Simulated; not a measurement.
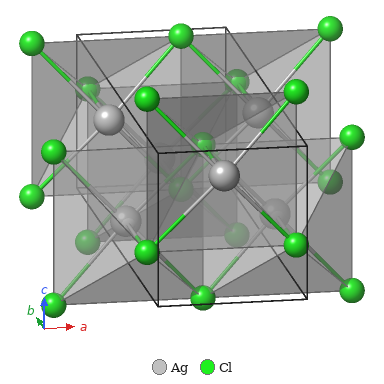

System: AgCl, space group Cmcm (No. 63). The picture shows the conventional cell.

Structure:
```
CELL_PARAMETERS angstrom
1.87091 -5.55660 0.00000
1.87091 5.55660 0.00000
0.00000 0.00000 3.92404
ATOMIC_POSITIONS crystal
Ag 0.39656 0.60344 0.75000
Ag 0.60344 0.39656 0.25000
Cl 0.86545 0.13455 0.25000
Cl 0.13455 0.86545 0.75000
```

Computed with an electronic-structure code: periodic Kohn-Sham DFT of a crystal at fixed atoms, scaled to the stated factor times the given cell; pressure positive in compression. Level: PBE.

| setting | value |
| --- | --- |
| method | all-electron PAW |
| relativity | scalar |
| k mesh | 9×9×8 |
| occupations | Fermi–Dirac |
| smearing width | 0.03 eV |
| nucleus | Gaussian |

V(given) is 20.40 Å³/atom.

Predict the pressure and largest field gradient Vzz against V/V(given). The V/V(given) takes the values 0.94, 0.96, 0.98, 0.99, 1.00, 1.01, 1.02, 1.04, 1.06.

The pressure falls from 5.722 GPa at V/V(given) 0.94 to −1.085 GPa at 1.06, and changes sign near 1.03. The largest field gradient Vzz rises from −5.511 1e21 V/m² at V/V(given) 0.94 to −5.476 1e21 V/m² at 1.06. The volume at zero pressure from a fit of the pressures is 21.1 Å³/atom. The bulk modulus from that fit is 46.6 GPa.

```json
{"V/V(given)": "0.94", "pressure (GPa)": "5.722", "largest field gradient Vzz (1e21 V/m²)": "-5.511"}
{"V/V(given)": "0.96", "pressure (GPa)": "4.216", "largest field gradient Vzz (1e21 V/m²)": "-5.507"}
{"V/V(given)": "0.98", "pressure (GPa)": "2.881", "largest field gradient Vzz (1e21 V/m²)": "-5.503"}
{"V/V(given)": "0.99", "pressure (GPa)": "2.273", "largest field gradient Vzz (1e21 V/m²)": "-5.500"}
{"V/V(given)": "1.00", "pressure (GPa)": "1.701", "largest field gradient Vzz (1e21 V/m²)": "-5.497"}
{"V/V(given)": "1.01", "pressure (GPa)": "1.163", "largest field gradient Vzz (1e21 V/m²)": "-5.494"}
{"V/V(given)": "1.02", "pressure (GPa)": "0.656", "largest field gradient Vzz (1e21 V/m²)": "-5.491"}
{"V/V(given)": "1.04", "pressure (GPa)": "-0.268", "largest field gradient Vzz (1e21 V/m²)": "-5.484"}
{"V/V(given)": "1.06", "pressure (GPa)": "-1.085", "largest field gradient Vzz (1e21 V/m²)": "-5.476"}
```

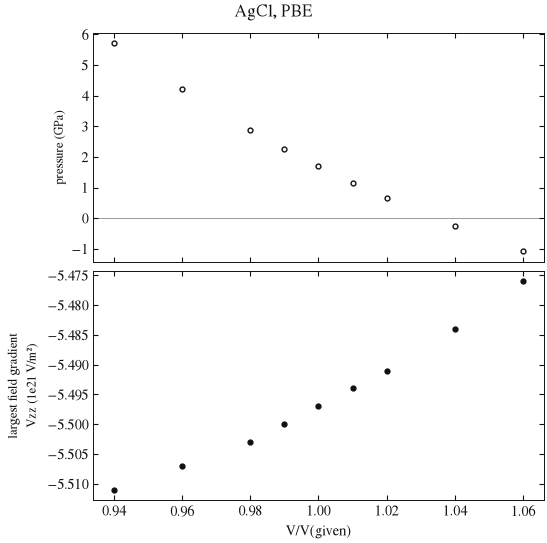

Note: field gradient without spin-orbit coupling on heavy atoms; the atomic fractions, and in a volume scan the shape, are frozen while scaling, which makes layered, chain and framework solids too stiff.

Run times: 9 timed runs behind this (inputs of 4 atoms) took 26 to 45 s of wall time each (median 30 s), on one thread of Intel Xeon Platinum 8375C (Ice Lake) or Intel Xeon Platinum 8488C (Sapphire Rapids). Launch command: `dft run input.yaml --threads 1 --pin off --max-ram 6144MiB --backend cpu --events-out ev --progress --plain --runs-dir out`. The hosts were shared with other jobs. The program was a development build.
